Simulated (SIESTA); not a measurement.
System: PtSeS (space group P3m1).

Computed with SIESTA 5.4.2: DFT in numerical atomic orbitals with pseudopotentials, no spin polarisation; energies at scaled volumes of the given cell, shape and fractions fixed, counted from the fit's minimum, third-order Birch-Murnaghan fit. All runs: no spin polarisation.

k mesh 8×8×5; occupations Fermi–Dirac; smearing width 0.05 eV; potentials PseudoDojo 0.4 standard, converted to PSML, two zetas on semicore shells.

What does the calculation give for the energy against volume, with one curve for each functional? The cases: PBEsol; PBE.

The fitted equilibrium volumes, smallest first, are PBEsol 20.877, PBE 21.680 Å³/atom. The fitted bulk moduli, smallest first, are PBE 111.1, PBEsol 127.1 GPa.

PBEsol:
```tsv
volume (Å³/atom)	energy (meV/atom)
19.97	17.22
20.39	4.67
20.82	0.01
21.24	2.53
21.67	11.00
22.09	24.91
22.52	43.76
```

PBE:
```tsv
volume (Å³/atom)	energy (meV/atom)
19.97	55.55
20.39	30.06
20.82	12.88
21.24	3.27
21.67	0.02
22.09	2.54
22.52	10.39
```

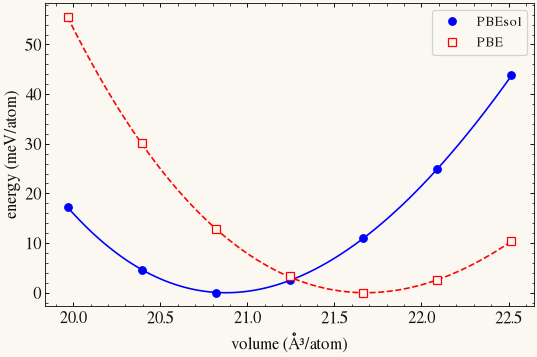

Caveats: mulliken charges of long orbitals; short basis over semicore shells; spin-orbit coupling left out, heavy elements; the atomic fractions, and in a volume scan the shape, are frozen while scaling, which makes layered, chain and framework solids too stiff.

Wall-clock times with 3 atoms in the input: PBEsol single point (7 runs), 42 to 47 s each; PBE single point (7 runs), 1.9 to 2.5 min each; PBEsol equation of state, 5.2 min; PBE equation of state, 15 min. They ran on one thread of AMD EPYC 7571 or Intel Xeon 6975P-C (Granite Rapids). Each time covers all that its run computed. The hosts were shared with other jobs.
